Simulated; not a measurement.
```cif
data_structure
_symmetry_space_group_name_H-M 'P 1'
_symmetry_Int_Tables_number 1
_cell_length_a 3.5779
_cell_length_b 3.5779
_cell_length_c 14.2659
_cell_angle_alpha 90.000
_cell_angle_beta 90.000
_cell_angle_gamma 90.000
_cell_volume 182.62
loop_
_atom_site_label
_atom_site_type_symbol
_atom_site_fract_x
_atom_site_fract_y
_atom_site_fract_z
_atom_site_occupancy
Ni1 Ni 0.50000 0.00000 0.12500 1
Ni2 Ni 0.00000 0.50000 0.12500 1
Ni3 Ni 0.50000 0.50000 0.00069 1
Ge1 Ge 0.00000 0.00000 0.99836 1
Ni4 Ni 0.50000 0.00000 0.37500 1
Ni5 Ni 0.00000 0.50000 0.37500 1
Ni6 Ni 0.50000 0.50000 0.24931 1
Ge2 Ge 0.00000 0.00000 0.25164 1
Ni7 Ni 0.50000 0.00000 0.62500 1
Ni8 Ni 0.00000 0.50000 0.62500 1
Ge3 Ge 0.50000 0.50000 0.49836 1
Ni9 Ni 0.00000 0.00000 0.50069 1
Ni10 Ni 0.50000 0.00000 0.87500 1
Ni11 Ni 0.00000 0.50000 0.87500 1
Ge4 Ge 0.50000 0.50000 0.75164 1
Ni12 Ni 0.00000 0.00000 0.74931 1
```

Computed without spin polarisation.

Theory: DFT PBE, scalar-relativistic, plane waves, PAW.

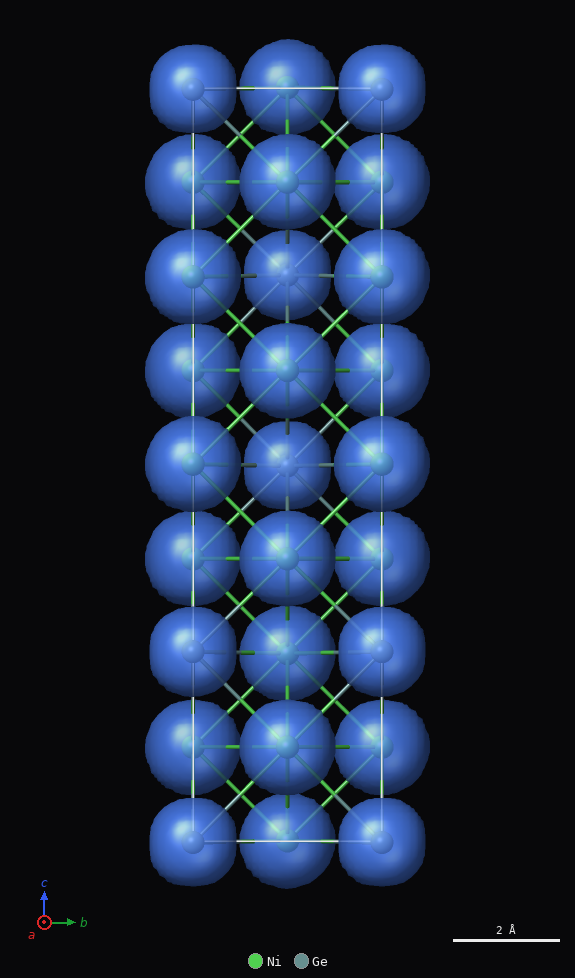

Ni₃Ge (interface cell). Isosurface of the valence electron density at 0.6 e/Å³ (blue), seen along the a axis. Sticks mark near contacts.

In a PAW calculation such maps are meaningful between the atoms, not at the nuclei.

What does this surface tell about the bonding?

At this value the density breaks into separate islands; it holds about 85 % of the electrons treated as valence (semicore included). It bridges none of the near contacts. It is pinched off along the sampled Ni–Ge (2.51 Å) and Ni–Ni (2.52 Å) contacts. On the grid the lowest density along these lines, outside the cores, is 0.35 e/Å³ (Ni–Ge, 2.51 Å) and 0.31 e/Å³ (Ni–Ni, 2.52 Å).

Metal or insulator at this level of theory?

It has no gap at the Fermi level at this level of theory.

Cost: the PBE single point behind this (16 atoms in its input) took 98 s on 4 threads of Intel Xeon Platinum 8488C (Sapphire Rapids), with a peak memory of 3.7 GiB. Command: `dft run input.yaml --threads 4 --pin off --max-ram 11264MiB --backend cpu --events-out ev --progress --plain --runs-dir out`. The host was shared, and the program was a development build.
